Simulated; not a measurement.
Single-point calculation, with input and output: C

- system: C (slab, 12 atoms in the cell)
- method: DFT PBE, scalar-relativistic, plane waves, PAW, no spin polarisation

The structure derives from an entry of the Crystallography Open Database. It belongs to a series of runs on one base structure; here: (0 0 1) slab cut from the bulk. Figures and captions count atoms from 1; the log counts them from 0 in places.

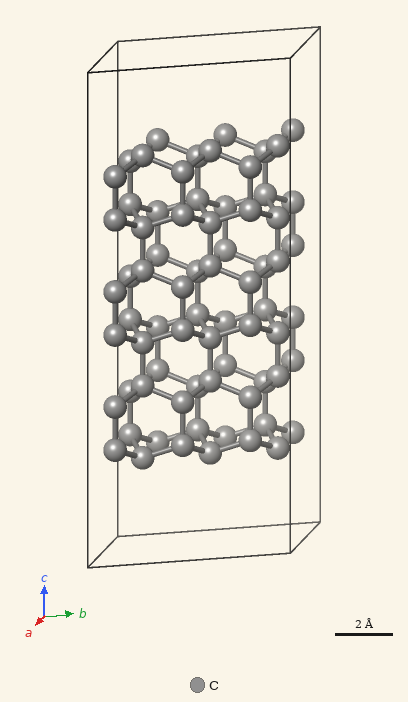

The structure as given in the input (ball-and-stick view of the 2 × 3 repeat of the cell, with the vacuum cut short, seen slightly off an axis). An atom can appear more than once, as a periodic image. Near neighbours in the periodic cell (some may lie outside the picture): C has 3 C at 1.54 Å; C has 4 C at 1.54 to 1.57 Å.

### The input
```yaml
crystal:
  lattice:
    - [2.5115635517, 0.0, 0.0]
    - [-1.2557817758, 2.175077839, 0.0]
    - [0.0, 0.0, 25.9753746325]
  atoms:
    - { symbol: C, position: [0.3333333333, 0.6666666667, 0.2887350079] }
    - { symbol: C, position: [0.6666666667, 0.3333333333, 0.3089265409] }
    - { symbol: C, position: [0.6666666667, 0.3333333333, 0.3692026981] }
    - { symbol: C, position: [0.3333333333, 0.6666666667, 0.3893942311] }
    - { symbol: C, position: [0.3333333333, 0.6666666667, 0.4496703884] }
    - { symbol: C, position: [0.6666666667, 0.3333333333, 0.4698619214] }
    - { symbol: C, position: [0.6666666667, 0.3333333333, 0.5301380786] }
    - { symbol: C, position: [0.3333333333, 0.6666666667, 0.5503296116] }
    - { symbol: C, position: [0.3333333333, 0.6666666667, 0.6106057689] }
    - { symbol: C, position: [0.6666666667, 0.3333333333, 0.6307973019] }
    - { symbol: C, position: [0.6666666667, 0.3333333333, 0.6910734591] }
    - { symbol: C, position: [0.3333333333, 0.6666666667, 0.7112649921] }
basis:
  ecutwfc: 420
kpoints:
  mp_grid: { grid: [12, 12, 1] }
hamiltonian:
  xc: pbe
scf:
  occupations: { method: gaussian, width: 0.05 }
output:
  forces: true
  stress: true
  eigenvalues: true
  write_density: true
  write_potential: true
  elf: true
  volumetric_format: npy
efield:
  axis: 3
  dipole_correction: true
  ramp_width: 0.04
```

Machine: 1 thread of Intel Xeon @ 2.50GHz (Skylake/Cascade Lake), 189 GiB of memory available, shared host.

Launch command:
```bash
dft run input.yaml --threads 1 --pin off --max-ram 2560MiB --backend cpu --events-out ev --progress --plain --runs-dir out
```

### The program's output
```
Engine: dft, x86_64-unknown-linux-gnu
Pseudopotentials: kind: paw
Pseudopotential: C, paw, valence charge 4, recommended cutoff 420 eV (normal), C.paw
Functional definition: PBE
  parameter kappa = 0.804
  parameter beta = 0.06672455060314922
  exchange = pbe_x(kappa = kappa, mu = beta*pi^2/3)
  correlation = pbe_c(beta = beta)
Crystal: 12 atoms, lattice volume = 141.899 Å³
Basis set: ecut = 420 eV, 2781 PW (Γ), exchange–correlation on 36×36×360 points (8 copies of the dense FFT grid, shifted against one another)
Bands: 36, of which v1, the nominal top of the filled ones, is band 24 counted from 1 (23 counted from 0)
Symmetry: 6 space group operations
k-points: 19 of 144 (time reversal used)
Non-local potential: C, projectors of the file, l = 0: 2, l = 1: 2, l = 2: 1
PAW form: soft (Blöchl's): semilocal exchange-correlation on the pseudo side does not see the compensation charge
PAW one-centre angular grid: C, 110 points (default); XC on 64 Gauss nodes
Initial density: superposition of atomic densities (neutral atoms: chi_scale 0, normalization atom), corrected by the library's trained network
Initial wavefunctions: pseudopotential atomic-orbital guess
Functional: x = pbe(κ = 0.804, μ = 0.2195149727645171), c = pbe(β = 0.06672455060314922)
SCF iter   1: F=—  HF=-3004.373891 eV  |F-HF|=—  |Δ(HF+E_count)|=         —  Δρ=1.09e-2  dr2=2.71e-1  ethr=1.77e-3  p=0.000 e·Å  D=1.25e-13 V/Å  ΔV_dip=-0.00 eV  dr2_dipole=8.98e-4  V_vac-E_F(+/−)=6.54/6.54 eV  ⟨swp⟩=8.4  Hψ=3946  notcnv=0  defer=53
efield: sawtooth ramp at fractional position 0.9800 (placed from the atoms, in the widest stretch of the axis that holds none; the zero of the levels goes with the place), width 0.0400; the density the first Hamiltonian is built on has a dipole p = 0.000 e·Å; the dipole correction subtracts the counter field D = 1.25e-13 V/Å, which shifts the + side's vacuum level by -0.00 eV against the − side's; the planar-averaged density in the ramp window peaks in size at 1.2e-4 e/Å³
preconditioner: auto → LDOS  [metal: Δε(μ)=0.022 eV  Ē_g=15.886 eV  σ=0.050 eV  W_gap=0.24  n_scr=18 (ndim 8)  ℏωp=21.6 eV  f_vac=0.456  D(μ)=12.74/eV (n_scr^D=170)  β→1.0]
SCF iter   2: F=—  HF=-3004.339427 eV  |F-HF|=—  |Δ(HF+E_count)|=   3.45e-2  Δρ=6.00e-3  dr2=1.46e-1  ethr=5.64e-4  p=-0.000 e·Å  D=-5.63e-5 V/Å  ΔV_dip=0.00 eV  dr2_dipole=9.61e-4  V_vac-E_F(+/−)=6.27/6.27 eV  ⟨swp⟩=3.2  Hψ=1081  notcnv=0  defer=86
SCF iter   3: F=—  HF=-3004.336264 eV  |F-HF|=—  |Δ(HF+E_count)|=   3.16e-3  Δρ=4.07e-3  dr2=7.87e-2  ethr=3.03e-4  p=0.000 e·Å  D=3.61e-6 V/Å  ΔV_dip=-0.00 eV  dr2_dipole=6.26e-4  V_vac-E_F(+/−)=5.96/5.96 eV  ⟨swp⟩=2.4  Hψ=824  notcnv=0  defer=89
SCF iter   4: F=—  HF=-3004.336644 eV  |F-HF|=—  |Δ(HF+E_count)|=   3.80e-4  Δρ=2.24e-3  dr2=3.83e-2  ethr=1.64e-4  p=0.000 e·Å  D=7.64e-6 V/Å  ΔV_dip=-0.00 eV  dr2_dipole=8.40e-6  V_vac-E_F(+/−)=5.65/5.65 eV  ⟨swp⟩=2.6  Hψ=916  notcnv=0  defer=89
SCF iter   5: F=—  HF=-3004.333739 eV  |F-HF|=—  |Δ(HF+E_count)|=   2.90e-3  Δρ=1.48e-3  dr2=1.99e-2  ethr=7.97e-5  p=0.000 e·Å  D=2.11e-5 V/Å  ΔV_dip=-0.00 eV  dr2_dipole=2.62e-7  V_vac-E_F(+/−)=5.54/5.54 eV  ⟨swp⟩=2.8  Hψ=867  notcnv=0  defer=89
SCF iter   6: F=—  HF=-3004.332179 eV  |F-HF|=—  |Δ(HF+E_count)|=   1.56e-3  Δρ=1.06e-3  dr2=8.86e-3  ethr=4.15e-5  p=0.000 e·Å  D=1.20e-5 V/Å  ΔV_dip=-0.00 eV  dr2_dipole=1.50e-5  V_vac-E_F(+/−)=5.58/5.58 eV  ⟨swp⟩=1.9  Hψ=711  notcnv=0  defer=89
SCF iter   7: F=—  HF=-3004.332183 eV  |F-HF|=—  |Δ(HF+E_count)|=   4.72e-6  Δρ=5.42e-4  dr2=9.91e-4  ethr=1.85e-5  p=-0.000 e·Å  D=-1.99e-6 V/Å  ΔV_dip=0.00 eV  dr2_dipole=1.07e-5  V_vac-E_F(+/−)=5.72/5.72 eV  ⟨swp⟩=3.0  Hψ=946  notcnv=0  defer=89
SCF iter   8: F=—  HF=-3004.332165 eV  |F-HF|=—  |Δ(HF+E_count)|=   1.85e-5  Δρ=2.59e-4  dr2=1.23e-4  ethr=2.06e-6  p=-0.000 e·Å  D=-6.54e-6 V/Å  ΔV_dip=0.00 eV  dr2_dipole=9.78e-6  V_vac-E_F(+/−)=5.79/5.79 eV  ⟨swp⟩=2.5  Hψ=1140  notcnv=0  defer=88
SCF iter   9: F=—  HF=-3004.332206 eV  |F-HF|=—  |Δ(HF+E_count)|=   4.08e-5  Δρ=1.61e-4  dr2=3.56e-5  ethr=2.56e-7  p=-0.000 e·Å  D=-8.42e-6 V/Å  ΔV_dip=0.00 eV  dr2_dipole=1.29e-7  V_vac-E_F(+/−)=5.81/5.81 eV  ⟨swp⟩=2.3  Hψ=1049  notcnv=0  defer=88
SCF iter  10: F=—  HF=-3004.332259 eV  |F-HF|=—  |Δ(HF+E_count)|=   5.31e-5  Δρ=8.87e-5  dr2=1.10e-5  ethr=7.42e-8  p=-0.000 e·Å  D=-5.47e-6 V/Å  ΔV_dip=0.00 eV  dr2_dipole=3.55e-7  V_vac-E_F(+/−)=5.81/5.81 eV  ⟨swp⟩=2.3  Hψ=1060  notcnv=0  defer=88
SCF iter  11: F=—  HF=-3004.332259 eV  |F-HF|=—  |Δ(HF+E_count)|=   6.91e-7  Δρ=4.05e-5  dr2=2.53e-6  ethr=2.28e-8  p=-0.000 e·Å  D=-2.79e-6 V/Å  ΔV_dip=0.00 eV  dr2_dipole=5.84e-9  V_vac-E_F(+/−)=5.81/5.81 eV  ⟨swp⟩=2.2  Hψ=997  notcnv=0  defer=88
SCF iter  12: F=—  HF=-3004.332261 eV  |F-HF|=—  |Δ(HF+E_count)|=   1.36e-6  Δρ=1.77e-5  dr2=4.91e-7  ethr=5.26e-9  p=-0.000 e·Å  D=-5.77e-7 V/Å  ΔV_dip=0.00 eV  dr2_dipole=4.05e-8  V_vac-E_F(+/−)=5.81/5.81 eV  ⟨swp⟩=2.6  Hψ=1203  notcnv=0  defer=88
SCF iter  13: F=—  HF=-3004.332261 eV  |F-HF|=—  |Δ(HF+E_count)|=   4.73e-7  Δρ=7.90e-6  dr2=1.44e-7  ethr=1.02e-9  p=-0.000 e·Å  D=-4.41e-7 V/Å  ΔV_dip=0.00 eV  dr2_dipole=1.14e-8  V_vac-E_F(+/−)=5.81/5.81 eV  ⟨swp⟩=2.1  Hψ=1040  notcnv=0  defer=88
SCF iter  14: F=-3004.332262 eV  HF=-3004.332262 eV  |F-HF|=2.85e-9  |Δ(HF+E_count)|=   3.15e-7  Δρ=2.32e-6  dr2=1.52e-8  ethr=2.08e-10  p=-0.000 e·Å  D=-2.72e-7 V/Å  ΔV_dip=0.00 eV  dr2_dipole=1.86e-10  V_vac-E_F(+/−)=5.81/5.81 eV  ⟨swp⟩=25.5  Hψ=7098  notcnv=0
SCF 1 converged in 14 iterations: F = -3004.332262 eV  dr2 = 1.52e-8
  greatest PAW one-centre occupation: 0.654 electrons in one spin orbital (limit 2), on the C atom at site 0 (counted from 0), in its partial waves of l = 0
```

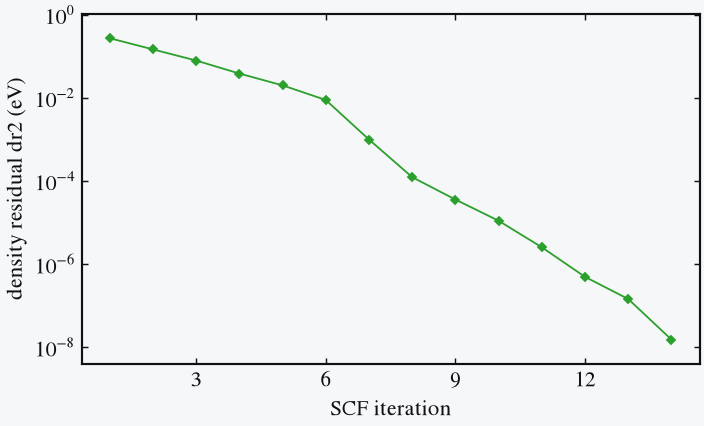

Convergence of the self-consistent field: density residual dr2 against the SCF iteration. The residual falls at every step.

```
WARN: The output density's exchange-correlation potential varies sharply where the density is thin. Do not read a vacuum level from v_tot or v_xc, or from such a field of the output density. On a cell that repeats whose density bears no net charge and no dipole along the vacuum's axis use v_es (v_loc + v_h of the components); under efield.dipole_correction with no amplitude use v_es + v_field, which holds any external_charges[].barrier, or the levels of the report's work_function block, which leave it out; under a non-zero efield.amplitude the vacuum is tilted and has no level; on a cell that repeats and bears such a dipole with no correction it is tilted too, and efield.dipole_correction with no amplitude gives each side of its ramp a level where efield: is served; in a cell that repeats whose density bears a net charge (total_charge, or a fill off its count) it is curved and has none; of a slab under crystal.periodic whose density bears no net charge use v_es, which has a level on each side, short of where the two are joined; of another it falls or rises all the way out and has none; of a slab beside external_charges read slab_vacuum_level instead, which it has where they leave it neutral. The grid or the basis barely resolves most such structure, and the values can differ between equally converged runs; as a rule a tighter scf.convergence.dr2_threshold does not remove it. Where the density itself ripples (under the LDA too) a higher basis.ecutwfc lessens it. The files hold the spikes' plane waves up to the density's cutoff. Files: v_tot_of_output_density and the like, and their columns of v_z.tsv (output.write_potential); v_xc_of_output_density and the like, and their columns of v_comp_z.tsv (output.write_potential_components). Measured: with its Gaussian average of σ = 0.25 Å subtracted twice, the exchange-correlation potential is over 0.1 eV at 161 of the grid points where the equally averaged density (valence and model cores) is under 1e-3 e/Å³, and 0.403 eV at the most among them, at an averaged density of 2.3e-7 e/Å³. The input density's (outcome.potential() and, of a run that writes arrays, v_tot and v_xc) is over 0.1 eV, so measured, at 35 points of its own thin density, 0.139 eV at the most. See output.write_potential in the manual, Limitations
SCF converged after 14 iterations
Free energy (F): -3004.332262 eV
Harris-Foulkes:  -3004.332262 eV  (|F-HF|=2.85e-9)
Internal energy: -3004.313077 eV  (E = F + TS)
E sigma→0 (E₀):  -3004.322669 eV
Entropy (-TS):   -0.019185 eV (-1.599 meV/atom)
Fermi energy:    3.601448 eV
Dipole field:    D = -0.000022 V/Å  (p = -0.000017 e·Å, saw-weighted, corrected)
Work function:   Φ+ = 5.8110 eV   Φ− = 5.8104 eV
Levels:          The Fermi level and band energies are counted from a zero that moves with the ramp; work functions are not
--- Per-component energies (eV) ---
  E_band       = -266.443764
  E_kinetic    = 1093.878429
  E_local      = -45362.850018  (includes V_loc(G=0)·N_el)
  E_nonlocal   = 320.361620
  E_hartree    = 22239.789858
  E_xc         = -579.735960
  E_vxc        = -719.157623  (∫ρ·V_xc dr)
  E_paw        = -1189.331440  (= ΣΔE_a)
  E_vpaw       = -78.251340  (= ΣTr[D̂ρ^β])
  E_aug_tail   = 0.000099  (compensation charges beyond the density's cutoff)
  E_efield     = 0.000000  (sawtooth field / dipole correction)
  E_vefield    = 0.000000  (∫n·V_field dr)
  E_ewald      = 20473.574336
  E_smearing   = -0.019185  (= −TS)
  E_closure    = -0.000000  (closes the sum)
  Σ components = -3004.332262   (vs F -3004.332262, Δ=0.00e0)
--- Forces (eV/Å), atoms counted from 1 ---
  atom   1  C      0.00000000     0.00000000     3.67795102
  atom   2  C     -0.00000000    -0.00000000    -4.42327179
  atom   3  C      0.00000000    -0.00000000     1.05316046
  atom   4  C      0.00000000     0.00000000    -0.44008552
  atom   5  C      0.00000000     0.00000000     0.19730438
  atom   6  C      0.00000000    -0.00000000    -0.14495543
  atom   7  C      0.00000000    -0.00000000     0.14495612
  atom   8  C      0.00000000     0.00000000    -0.19729466
  atom   9  C      0.00000000     0.00000000     0.44007278
  atom  10  C     -0.00000000     0.00000000    -1.05314607
  atom  11  C      0.00000000    -0.00000000     4.42324545
  atom  12  C     -0.00000000     0.00000000    -3.67793649
  max |Σ_I F_I| component: 2.46e-7 eV/Å
--- Stress (GPa, compression-positive) ---
       -0.618058      -0.000000       0.000000
       -0.000000      -0.618058       0.000000
        0.000000       0.000000      -1.556638
  P = ⅓ Tr σ = -0.9309 GPa (-9.309 kbar)
--- Band table (eV; the first three rows and the last of 19) ---
  k-point 0: bands = ["-18.4806", "-17.7682", "-16.8025", "-15.5908", "-14.1567", "-13.1759", "-9.4101", "-7.2357", "-4.8049", "-2.2134", "0.1007", "0.1007", "0.3860", "0.6755", "0.6755", "1.3957", "1.3957", "2.1886", "2.1886", "3.0878", "3.0878", "3.2620", "3.2620", "3.4107", "3.9080", "8.3372", "8.3372", "8.9362", "8.9921", "9.2854", "9.2854", "9.4365", "10.0521", "10.3464", "10.3464", "10.4901"]
  k-point 1: bands = ["-18.3091", "-17.5976", "-16.6333", "-15.4239", "-13.9930", "-13.0185", "-9.2570", "-7.0951", "-4.6855", "-2.1355", "-0.7499", "-0.2477", "-0.1534", "0.3226", "0.3354", "0.6515", "1.0666", "1.3793", "1.8700", "2.2656", "2.4731", "2.7717", "2.9438", "3.5615", "3.9268", "8.3762", "8.7956", "9.1273", "9.2115", "9.2239", "9.7072", "9.7640", "10.1415", "10.3391", "10.8497", "10.9220"]
  k-point 2: bands = ["-17.7968", "-17.0879", "-16.1281", "-14.9255", "-13.5045", "-12.5479", "-8.8109", "-6.6937", "-4.3701", "-2.7327", "-2.2798", "-1.7816", "-1.3311", "-1.0446", "-0.4475", "-0.4116", "0.2001", "0.3022", "0.6538", "0.7631", "1.1243", "2.0308", "2.2046", "3.6448", "3.7532", "8.2772", "8.8247", "9.6745", "9.7355", "9.8394", "9.8700", "10.0420", "10.8838", "10.9220", "11.3153", "11.5423"]
  k-point 18: bands = ["-11.4102", "-11.4096", "-10.8908", "-10.7088", "-10.3046", "-9.2261", "-8.6079", "-8.4507", "-7.8250", "-7.3124", "-7.3086", "-7.1279", "-6.6003", "-6.6002", "-6.2303", "-5.2094", "-4.1577", "-3.8292", "-3.3268", "-3.2657", "-1.9984", "-1.9373", "-1.3549", "3.7606", "3.8007", "7.0833", "8.9132", "11.0498", "11.1341", "11.3769", "12.5650", "13.3959", "13.4909", "13.9182", "15.3615", "15.4170"]
```

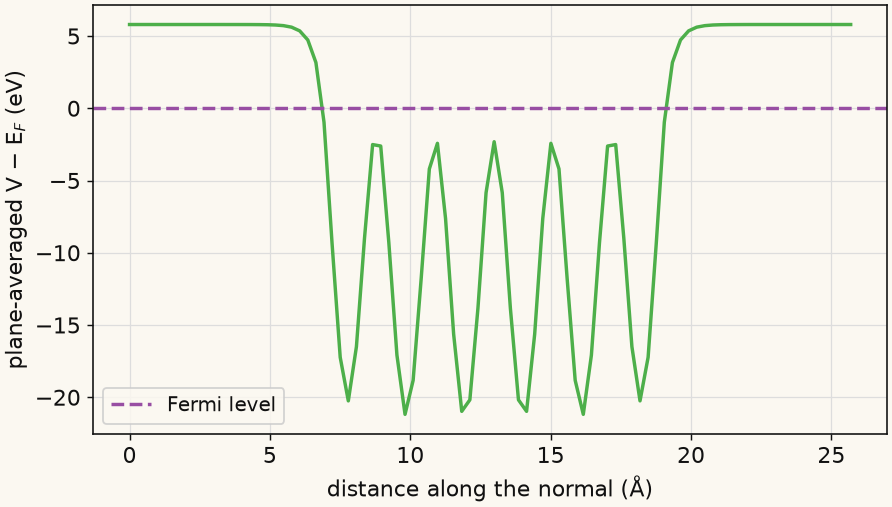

Plane average of the electrostatic potential energy of an electron across the cell, from the Fermi level. The vacuum level lies 5.81 eV above the Fermi level.

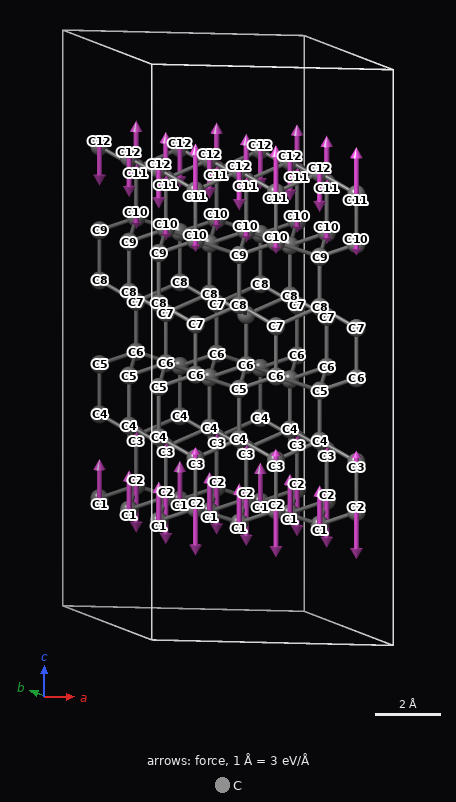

Forces on the atoms as pink arrows (ball-and-stick view of the 3 × 3 repeat of the cell, with the vacuum cut short, seen slightly off an axis; atoms are numbered from 1 in the order of the input); the smallest are left out. The largest act on C2, C11 (4.42 eV/Å); C1, C12 (3.68 eV/Å). The geometry is not a stationary point of this energy.

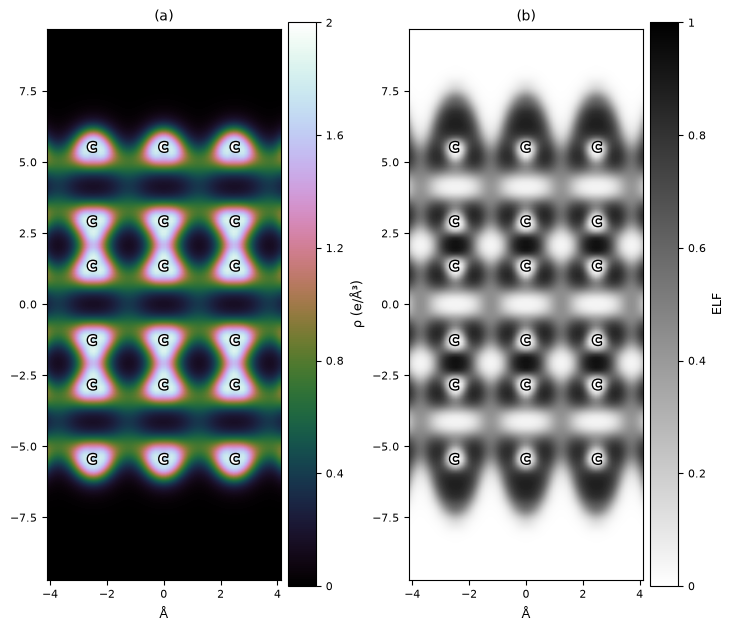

(a) valence charge density (pseudo); (b) electron localisation function on the (010) plane of the calculation cell, a cut from vacuum to vacuum. Atoms in the plane: C. The density dies away to nearly zero in the vacuum. The plotted fields are those of the smooth pseudo-waves, so they aren't physical inside the PAW spheres.

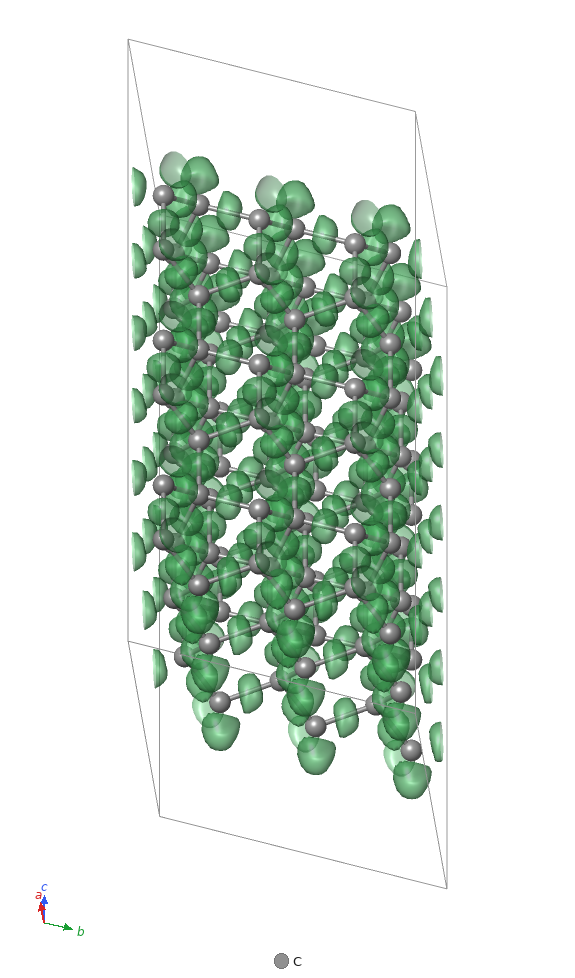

Isosurface of the electron localisation function at 0.8 (green), seen at an oblique angle. Core shells and regions of very low density are left out. Sticks mark near contacts. Along the contacts the grid gives the following. C–C (1.54 Å): the ELF peaks at about 0.95 between the atoms, which marks a covalent bond.

### Key numbers

| quantity | value |
| --- | --- |
| outcome | converged |
| electrons treated | 48 |
| free energy | −3004.3323 eV |
| work function, top face | 5.81 eV |
| work function, bottom face | 5.81 eV |
| Fermi energy | 3.601 eV |
| gap on the k-point mesh | none (metallic) |
| work function (upper face) | 5.81 eV |
| largest force (length of the vector) | 4.423 eV/Å |
| wall time | 35 s |
| peak memory | 0.39 GiB |

### Remarks

Warnings of the run: the exchange-correlation potential is rough where the density is thin.
